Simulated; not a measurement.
This input was run:

```yaml
crystal:
  lattice:
    - [2.0, 1.1547005384, 8.44]
    - [-2.0, 1.1547005384, 8.44]
    - [0.0, -2.3094010768, 8.44]
  atoms:
    - { symbol: In, position: [0.8886, 0.8886, 0.8886] }
    - { symbol: In, position: [0.0, 0.0, 0.0] }
    - { symbol: Se, position: [0.1719, 0.1719, 0.1719] }
    - { symbol: Se, position: [0.3835, 0.3835, 0.3835] }
hamiltonian:
  xc: blyp
  pseudopotentials: { kind: paw }
kpoints:
  mp_grid: { grid: [8, 8, 8] }
  band_path:
    path:
      - [[0.0, 0.0, 0.0], [0.5, 0.0, 0.0], [0.5, 0.1791451724, -0.1791451724]]
      - [[0.8208548276, 0.5, 0.1791451724], [0.5, 0.5, 0.5], [0.0, 0.0, 0.0], [0.3395725862, 0.0, -0.3395725862]]
      - [[0.6604274138, 0.3395725862, 0.0], [0.5, 0.5, 0.0], [0.6604274138, 0.6604274138, 0.1791451724], [0.5, 0.5, 0.5]]
      - [[0.5, 0.0, 0.0], [0.8208548276, 0.3395725862, 0.3395725862]]
    npoints: 14
scf:
  occupations: { method: fermi_dirac, width: 0.05 }
  n_extra_bands: 10
output:
  forces: true
  stress: true
  eigenvalues: true
  fatbands: false
```

System: InSe, space group R3m, 4 atoms in the primitive cell.

Level of theory: BLYP, built-in PAW, no spin polarisation, no spin-orbit coupling, 8×8×8 k mesh, 420 eV cutoff.

What does the calculation give for the electronic structure? The path is Γ–L–B1|B–Z–Γ–X|Q–F–P1–Z|L–P.

The material is gapped. The gap along this path is 0.38 eV and direct: both edges lie at Z. The top valence level at Z is a single band, not degenerate (spin aside). The top valence band spans 1.8 eV and the lowest conduction band 2.0 eV. The direct gaps are 2.65 eV at F, 2.85 eV at Γ and 2.99 eV at P.

Spin-orbit coupling is left out, which matters for In and Se. The PAW data sets were made with another functional. LDA, GGA and most meta-GGA functionals understate gaps. The cell is at 6 GPa in this functional. In reduced coordinates of the cell that was run, L is (0.5, 0, 0), B1 is (0.5, 0.179, −0.179), B is (0.821, 0.5, 0.179), Z is (0.5, 0.5, 0.5), X is (0.34, 0, −0.34), Q is (0.66, 0.34, 0), F is (0.5, 0.5, 0), P1 is (0.66, 0.66, 0.179) and P is (0.821, 0.34, 0.34).

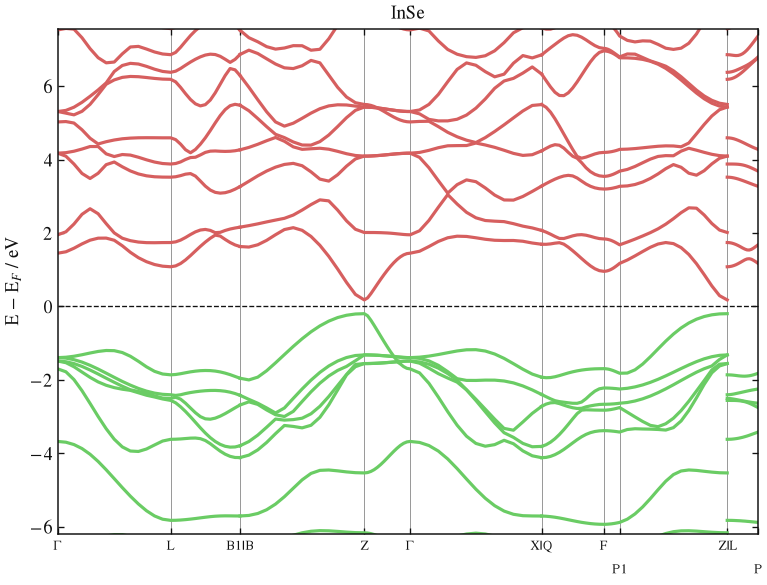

Band structure. Energies are counted from the Fermi level.

Run time: the BLYP band structure behind this (4 atoms in its input) took 44 s of wall time on 2 threads of Intel Xeon at 2.5 GHz (Skylake/Cascade Lake), with a peak memory of 0.58 GiB. Launch command: `dft run input.yaml --threads 2 --pin off --max-ram 5632MiB --backend cpu --events-out ev --progress --plain --runs-dir out`. The host was shared, so the time is rough. The program was a development build.
